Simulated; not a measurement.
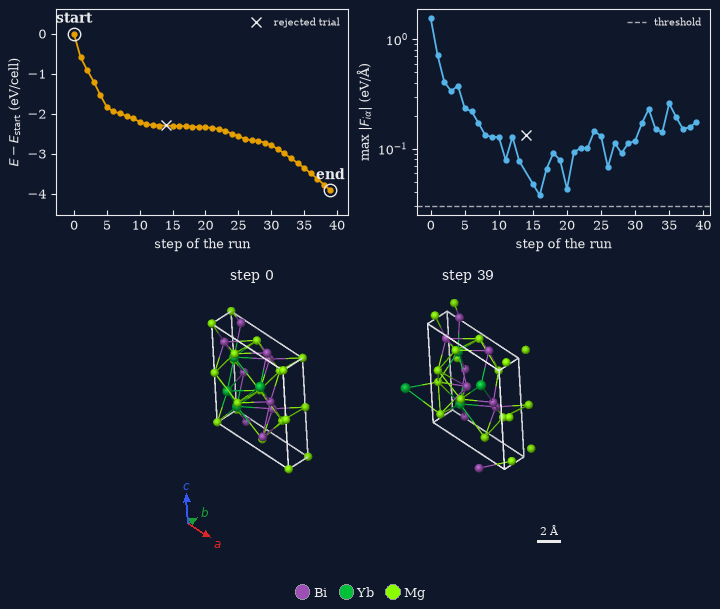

First and last geometry of a relaxation of a defect cell of composition YbMg$_{2}$Bi$_{2}$, with the history of the run. A ball-and-stick model of the cell of the calculation (origin shifted), seen slightly off an axis.

Atoms near the defect were shaken at random by about 0.03 Å in each direction, so part of the fall in energy undoes that.

Computed with DFT PBE, scalar-relativistic, plane waves, PAW. Settings: plane-wave cutoff 420 eV; k-point mesh 3 × 3 × 3; occupations gaussian; smearing width 0.05 eV; no spin polarisation; atoms relaxed in a fixed cell; force threshold 0.03 eV/Å; at most 40 steps.

What do the curves and the structures tell?

The relaxation stopped without meeting its thresholds, so the last structure isn't shown to be converged. It used up its limit of 40 steps. The energy falls by 3.912 eV per cell of the calculation in 38 accepted moves (39 points after the start). The largest force component goes from 1.6 to 0.18 eV/Å. The line search rejected the trial step at point 14 of the run, counted from 0. A Mg atom moves most: 3.58 Å roughly along [−3 −1 −1]. By element the largest moves are Mg 3.58 Å, Yb 3.51 Å, Bi 3.04 Å. The lattice vectors keep their values. Some distances before and after: Bi–Mg 7.374 → 3.432 Å, Bi–Mg 6.646 → 2.917 Å, Bi–Yb 6.663 → 3.064 Å, Bi–Mg 3.042 → 6.559 Å. New bonds form, among them: Bi–Mg (5.63 → 2.91 Å), Bi–Mg (6.65 → 2.92 Å), Bi–Yb (4.74 → 3.21 Å), Bi–Yb (4.74 → 3.31 Å). Bonds break, among them: Bi–Bi (3.32 → 5.14 Å), Bi–Yb (3.28 → 4.42 Å), Mg–Yb (3.00 → 4.48 Å), Mg–Yb (3.01 → 6.21 Å). Bond angles that change, for instance: Bi–Yb–Mg 168.8° → 95.9°, Yb–Mg–Bi 113.9° → 65.5°, Bi–Bi–Mg 167.3° → 119.5°.

Limits of the set-up: 4f states are treated without a Hubbard U.

Timing: the PBE relaxation behind this (20 atoms in its input) lasted 14 min of wall time on 8 threads of Intel Xeon 6975P-C (Granite Rapids), with a peak memory of 4.6 GiB. The command was `dft run input.yaml --threads 8 --pin off --max-ram 14336MiB --backend cpu --events-out ev --progress --plain --runs-dir out`. The host was shared, and the program was a development build.
